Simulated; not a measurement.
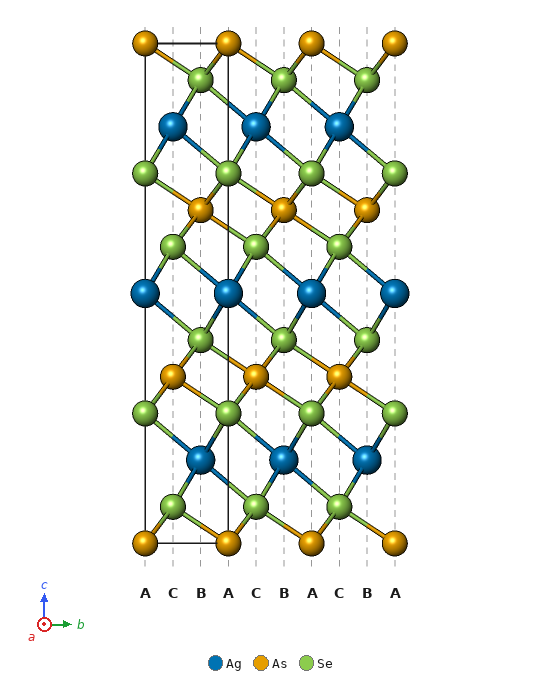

The picture looks along a close-packed row of the hexagonal mesh; c points upwards. The dashed lines mark the three columns A (0, 0), B (1/3, 2/3) and C (2/3, 1/3). The sequence starts with the first layer at or above the cell's origin.

System AgAsSe2; source of the atomic positions: a calculation's input that goes back to an entry of the Crystallography Open Database (an earlier step may have relaxed or displaced it).

### List the layers of one repeat.

As(A) – Se(C) – Ag(B) – Se(A) – As(C) – Se(B) – Ag(A) – Se(C) – As(B) – Se(A) – Ag(C) – Se(B) (twelve layers in 20.38 Å).

### How are the Se layers alone stacked?

Se layers alone: CABCAB, the cubic close-packed type.

### Which positions between or in the Se layers do the other atoms fill?

Ag: three octahedral sites; As: three octahedral sites (per hexagonal cell).

The LDA single point behind this (4 atoms in its input) was stopped at its time limit after 44 s of wall time on one thread (processor not recorded). The program was a development build.
